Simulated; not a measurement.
Input of the run:

```
crystal:
  lattice:
    - [5.7102790035, 0.0, 0.0]
    - [0.0, 5.7102790035, 0.0]
    - [0.0, 0.0, 25.5856655087]
  atoms:
    - { symbol: Ti, position: [0.25, 0.25, 0.3126750796] }
    - { symbol: Ti, position: [0.25, 0.75, 0.3126750796] }
    - { symbol: Ti, position: [0.75, 0.25, 0.3126750796] }
    - { symbol: Ti, position: [0.75, 0.75, 0.3126750796] }
    - { symbol: Ti, position: [0.5, 0.5, 0.3915820951] }
    - { symbol: Ti, position: [0.5, 0.0, 0.3915820951] }
    - { symbol: Ti, position: [0.0, 0.5, 0.3915820951] }
    - { symbol: Ti, position: [0.0, 0.0, 0.3915820951] }
    - { symbol: Ti, position: [0.75, 0.75, 0.4697721657] }
    - { symbol: Ti, position: [0.75, 0.25, 0.473824793] }
    - { symbol: Ti, position: [0.25, 0.75, 0.473824793] }
    - { symbol: Ti, position: [0.25, 0.25, 0.4741610413] }
    - { symbol: Ti, position: [0.0036436278, 0.0036436278, 0.551336018] }
    - { symbol: Ti, position: [0.0036436278, 0.4963563722, 0.551336018] }
    - { symbol: Ti, position: [0.4963563722, 0.0036436278, 0.551336018] }
    - { symbol: Ti, position: [0.4963563722, 0.4963563722, 0.551336018] }
basis:
  ecutwfc: 420
kpoints:
  mp_grid: { grid: [4, 4, 1] }
hamiltonian:
  xc: pbe
  dispersion: d3bj
scf:
  occupations: { method: gaussian, width: 0.1 }
output:
  forces: true
  eigenvalues: true
  write_density: true
  volumetric_format: npy
efield:
  axis: 3
  dipole_correction: true
  ramp_width: 0.04
```

Command:
```bash
dft run input.yaml --threads 4 --pin off --max-ram 10240MiB --backend cpu --events-out ev --progress --plain --runs-dir out
```

What does the potential across the slab give for the work function?

The work function is 4.11 eV on the top face and 4.10 eV on the bottom face. The two vacuum levels nearly agree, so the slab has next to no dipole along its normal. The outermost atoms are 6.1 Å apart, which leaves 19.5 Å of vacuum in a cell 25.6 Å high.

The atoms aren't at rest in this cell (largest force 0.9 eV/Å), so the relaxed material can differ.

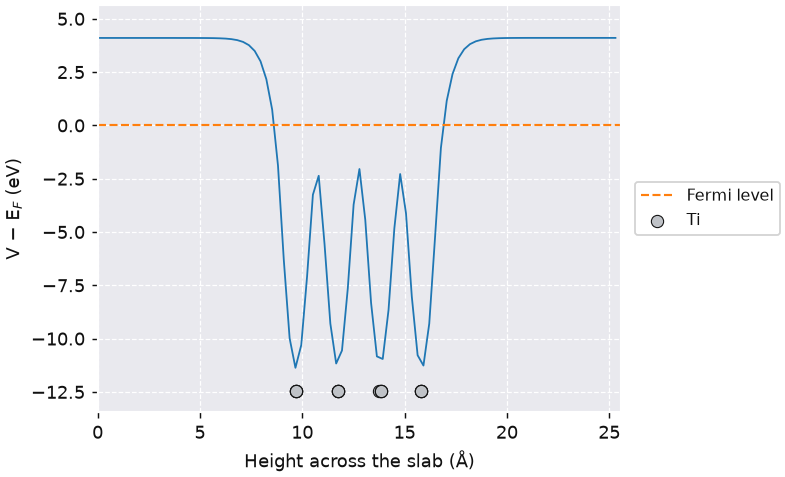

Plane-averaged electrostatic potential energy of an electron across the slab; circles at the bottom mark the heights of the atoms.

Timing: the PBE+D3(BJ) single point behind this (16 atoms in its input) took 6.7 s of wall time on 4 threads of Intel Xeon 6975P-C (Granite Rapids), with a peak memory of 1.9 GiB. The host was shared, so the time is rough. The program was a development build.
